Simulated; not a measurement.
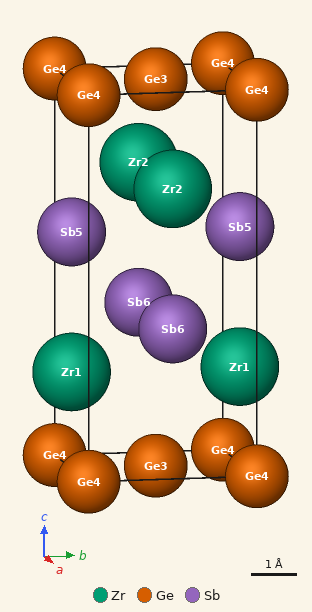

Reference structure: solid ZrGeSb (set up in P4/nmm) in its unrelaxed database cell. The picture is a spheres-only view of the cell of the calculation, seen slightly off an axis.

Theory: DFT PBE, scalar-relativistic, plane waves, PAW. (plane-wave cutoff 420 eV; k-point mesh 10 × 10 × 4; occupations gaussian; smearing width 0.1 eV; no spin polarisation)

Now this is done to it. The cell is strained by +1.8 % along c and +0.3 % across it (volume +2.3 %) and atoms are displaced by up to 0.26 Å (root mean square over those that move 0.19 Å) relative to the cell: Sb5 0.01 Å along −c, Zr2 0.26 Å along +c. No relaxation follows.

Input
```yaml
crystal:
  lattice:
    - [3.8312211184, 0.0, 0.0]
    - [0.0, 3.8312211184, 0.0]
    - [0.0, 0.0, 8.8677532228]
  atoms:
    - { symbol: Zr, position: [0.5, 0.0, 0.2196094569] }
    - { symbol: Zr, position: [0.0, 0.5, 0.7803905431] }
    - { symbol: Ge, position: [0.5, 0.5, 0.0] }
    - { symbol: Ge, position: [0.0, 0.0, 0.0] }
    - { symbol: Sb, position: [0.5, 0.0, 0.6109112542] }
    - { symbol: Sb, position: [0.0, 0.5, 0.3890887458] }
basis:
  ecutwfc: 420
kpoints:
  mp_grid: { grid: [10, 10, 4] }
hamiltonian:
  xc: pbe
scf:
  occupations: { method: gaussian, width: 0.1 }
output:
  forces: true
  stress: true
  eigenvalues: true
```

> What does the calculation give for the changed structure?

Some distances before and after: Sb–Zr 3.157 → 3.470 Å, Ge–Zr 2.894 → 2.732 Å, Sb–Zr 2.961 → 3.098 Å, Ge–Ge 2.702 → 2.709 Å. The space group stays P4/nmm (No. 129). Energy change: +134 meV per atom. Pressure: 0.9 GPa before, 1.8 GPa after. The principal stresses (compression positive) are 3.4 GPa along c and 1.0 GPa across it. The largest forces, 3.2 eV/Å, act on Zr1 and Zr2; on Zr2 it points along −c. The forces point straight back along the displacements (cosine −1.00).

Drawn alike, the variant:

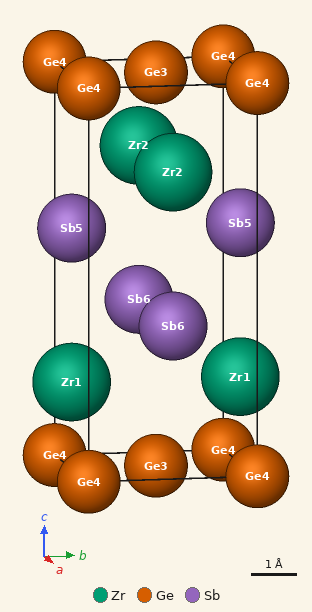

Cost: of two timed runs behind this (PBE single point; inputs of 6 atoms), the shorter took 13 s of wall time and the longer 15 s, on one thread (processor not recorded). The program was a development build.
